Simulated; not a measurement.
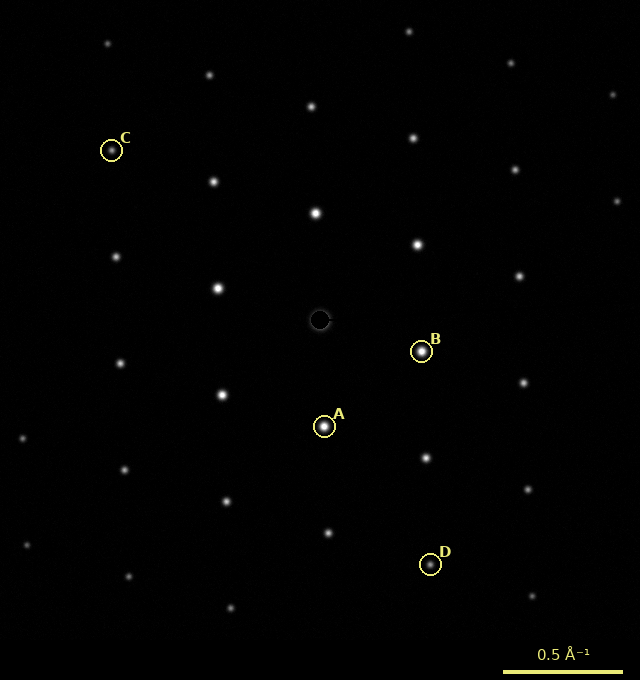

Simulated selected-area electron diffraction pattern (100 kV, kinematic approximation, thin crystal, B = 1 Å² for all atoms). The zone axis points towards the electron source and the pattern is seen from the source side.

Ir, space group Fm-3m (No. 225), a = 3.85 Å. Structure: the end point of a relaxation (final pressure about -5.4 GPa) with DFT, PAW plane waves, pbesol.

Spot A is indexed -1 1 -1 and spot B -1 1 1.

Give hkl for C, D.

Answer. C = −A − 2B = 3 -3 -1 (d = 0.883 Å). D = 2A + B = -3 3 -1 (d = 0.883 Å).

Give [uvw].

Answer. The cross product of A and B is parallel to [110]; every spot obeys hu + kv + lw = 0.

What are the spacings of A and B and the angle between them?

Answer. d(A) = 2.222 Å, d(B) = 2.222 Å, and the angle is 70.5°.

Time and hardware: the run behind this (2 atoms in its input) took 4.1 s of wall time on 2 threads of Arm Neoverse V2. The host was shared, so the time is rough. The program was a development build.
